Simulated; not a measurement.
Input

```
crystal:
  lattice:
    - [1.4258032372, 0.8231878828, 4.1569397655]
    - [-1.4258032372, 0.8231878828, 4.1569397655]
    - [0.0, -1.6463757656, 4.1569397655]
  atoms:
    - { symbol: B, position: [0.9336481262, 0.9336481262, 0.9336481262] }
    - { symbol: B, position: [0.1982521799, 0.1982521799, 0.1982521799] }
    - { symbol: B, position: [0.8017478201, 0.8017478201, 0.8017478201] }
    - { symbol: B, position: [0.0663518738, 0.0663518738, 0.0663518738] }
basis:
  ecutwfc: 420
kpoints:
  mp_grid: { grid: [18, 18, 18] }
hamiltonian:
  xc: pbe
scf:
  occupations: { method: gaussian, width: 0.1 }
output:
  forces: true
  stress: true
  eigenvalues: true
  write_density: true
  write_potential: true
  elf: true
  volumetric_format: npy
relax:
  adjacent_minimum: "off"
  f_tol: 0.01
  max_steps: 60
  cell: { stress_tol: 0.1 }
```

Command:

```sh
dft run input.yaml --threads 1 --pin off --max-ram 2560MiB --backend cpu --events-out ev --progress --plain --runs-dir out
```

Below, planes, directions and counts refer to the conventional cell (a = 2.85 Å, b = 2.85 Å, c = 12.47 Å, α = 90.00°, β = 90.00°, γ = 120.00°).

The fields are those of the relaxed geometry.

Space group R-3m; a cell that goes back to a database of computed crystals (as listed there, or changed since), not necessarily the ambient phase.

Method: DFT PBE, scalar-relativistic, plane waves, PAW.

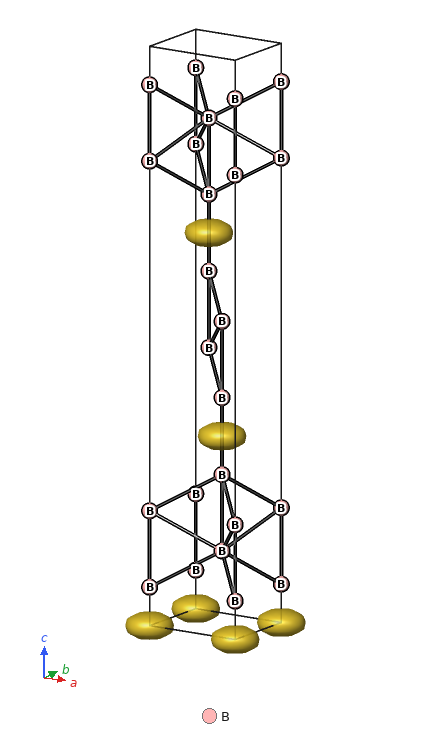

B. Isosurface of the electron localisation function at 0.9 (yellow), seen slightly off an axis. Core shells and regions of very low density are left out. Sticks mark near contacts.

> Identify the bonds, lone pairs and shells in this picture.

The ELF exceeds this value in three regions between bonded B–B atoms, counted in one cell of 12 atoms. Any copies at cell faces, edges or corners count once. Profiles from the grid: B–B (1.64 Å): the ELF peaks at about 0.75 between the atoms. B–B (1.82 Å): the ELF peaks at about 0.80 between the atoms.

Cost: the PBE cell relaxation behind this (4 atoms in its input) took 39 s on one thread of Arm Neoverse V2, with a peak memory of 0.43 GiB. The host was shared, and the program was a development build.
